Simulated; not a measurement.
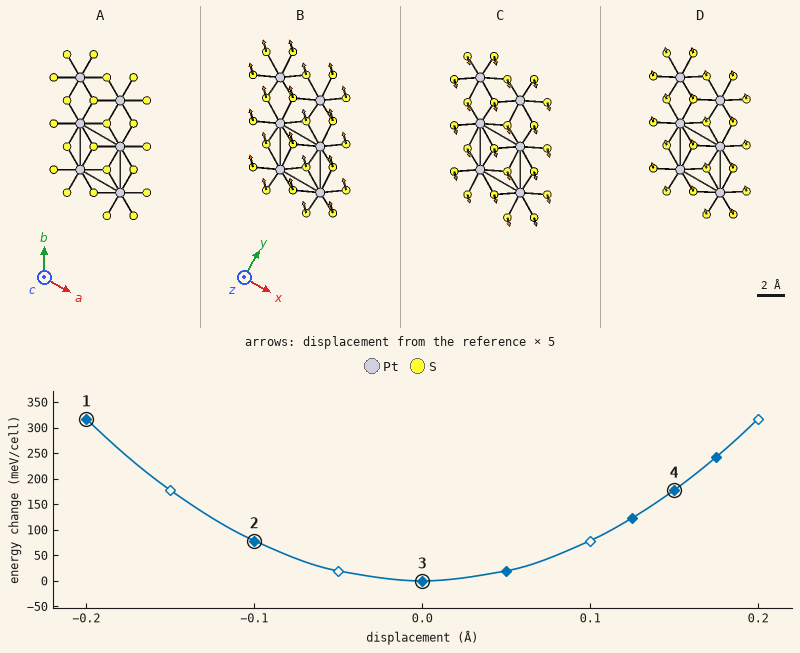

Energy scan for a crystal of PtS2 (P-3m1), in which the whole S sublattice is shifted rigidly, along Cartesian [1 -1 0], all else fixed. The frames are shuffled; the numbered points of the plot belong to them. Hollow markers are points alike by symmetry, not computed again. The picture is a ball-and-stick view of the cell of the calculation, repeated 1 × 2 × 1 with one cell outlined, seen along the c axis. Orange arrows: displacements from the reference.

Method: DFT PBEsol, scalar-relativistic, plane waves, PAW. Settings: plane-wave cutoff 420 eV; k-point mesh 12 × 12 × 8; occupations gaussian; smearing width 0.05 eV; no spin polarisation. Energies (free energies at the smearing named) are counted from the cell as listed in its source, which wasn't relaxed.

Q: Which frame belongs to which numbered point?

A: Point 1 is frame B (the displacement −0.20 Å, 317 meV/cell); 2 is frame D (the displacement −0.10 Å, 79 meV/cell); 3 is frame A (the displacement 0.00 Å, 0 meV/cell); 4 is frame C (the displacement 0.15 Å, 178 meV/cell). Of the computed points the lowest is at the displacement 0.00 Å, 0 meV/cell. At the ends of the scan the energy is 317 meV/cell (−0.20 Å) and 317 meV/cell (0.20 Å). A fit over the points gives a curvature at zero of about 16 eV/Å² per cell. The well is symmetric. At the highest point the shortest interatomic distance is 2.24 Å, against 2.40 Å in the reference. The distortion takes the space group from P-3m1 to P1.

Limits of the set-up: without a dispersion correction the spacing of layers or molecules that only dispersion holds together is unreliable.

Timing: 7 of the runs behind this (PBEsol single point; inputs of 3 atoms) took 9.3 to 63 s of wall time each (median 62 s), on one thread of Arm Neoverse V1. Launch command: `dft run input.yaml --threads 1 --pin off --max-ram 2560MiB --backend cpu --events-out ev --progress --plain --runs-dir out`. The hosts were shared, so the times are rough. The program was a development build.
